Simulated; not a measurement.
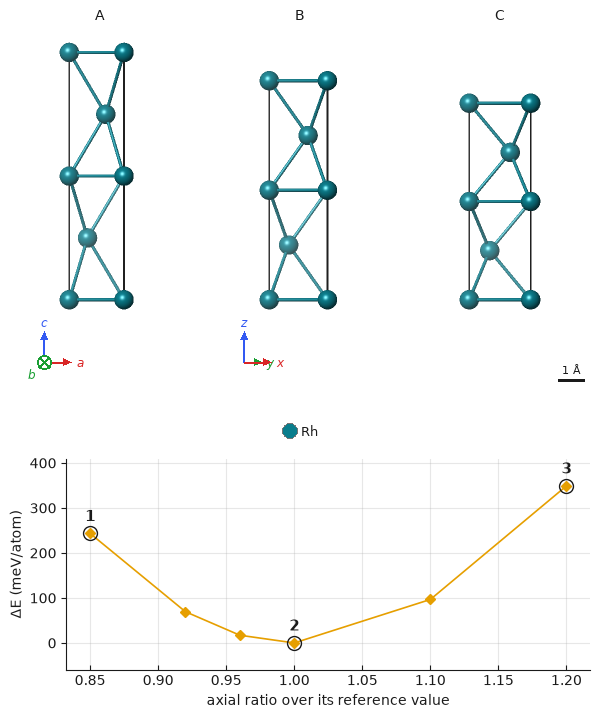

A scan of solid Rh (P6_3/mmc): the ratio of the cell's length along z to its lengths across, counted as 1 for the reference, is changed at fixed volume (a c/a path), with the atoms kept at their fractional coordinates. x, y and z are the Cartesian axes of the input. The frames are shuffled; the numbered points of the plot belong to them. A ball-and-stick model of the cell of the calculation, repeated 1 × 1 × 1 with one cell outlined, seen along the b axis.

Theory: DFT PBEsol, scalar-relativistic, plane waves, PAW. Settings: plane-wave cutoff 420 eV; k-point mesh 24 × 24 × 6; occupations gaussian; smearing width 0.15 eV; no spin polarisation. Energies (free energies at the smearing named) are counted from the relaxed crystal.

Which frame belongs to which numbered point?

Answer. Point 1 is frame C (the relative ratio 0.85, 243 meV/atom); 2 is frame B (the relative ratio 1.00, 0 meV/atom); 3 is frame A (the relative ratio 1.20, 349 meV/atom). Of the computed points the lowest is at the relative ratio 1.00, 0 meV/atom. The end points stand at 243 meV/atom (0.85) and 349 meV/atom (1.20). The distortion keeps the space group P6_3/mmc. At the relative ratio 1.20 the cell of the drawing goes a 2.675 → 2.518 Å, b 2.675 → 2.518 Å, c 8.727 → 9.855 Å.

Time and hardware: 6 of the runs behind this (PBEsol single point; inputs of 4 atoms) took 34 to 55 s of wall time each (median 38 s), on one thread of Intel Xeon at 2.5 GHz (Skylake/Cascade Lake). Launch command: `dft run input.yaml --threads 1 --pin off --max-ram 2560MiB --backend cpu --events-out ev --progress --plain --runs-dir out`. The hosts were shared, and the program was a development build.
